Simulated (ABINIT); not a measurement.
```
Te Pd
1.0
     4.03650    0.00000    0.00000
    -2.01825    3.49571    0.00000
     0.00000    0.00000    5.12620
Te Pd
2 1
Cartesian
  2.0183 1.1652 3.8446
  0.0000 2.3305 1.2815
  0.0000 0.0000 0.0000
```

Space group P-3m1; not relaxed (largest force 0.7 eV/Å).

Theory: ABINIT Kohn-Sham DFT of a periodic cell, LDA, JTH PAW LDA v2.0 in ABINIT.

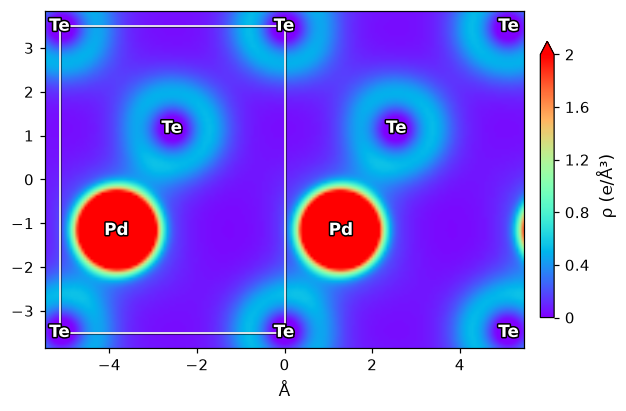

Te₂Pd. Valence charge density (pseudo) on the (110) plane of the conventional cell.

Core electrons are frozen (PAW), and the valence fields are smoothed inside the atomic spheres.

Question: Read the bonding off the picture.

Answer:
- Atoms in the plane: Te and Pd.
- Te–Pd (2.66 Å): ρ at the midpoint is about 0.44 e/Å³.
- Between the atoms the lowest density in this plane is 0.02 e/Å³.

Time and hardware: the LDA single point behind this (3 atoms in its input) took 64 s on one thread of Arm Neoverse V2. Launch command: `abinit run.abi > log 2>&1`. The host was shared, so the time is rough.
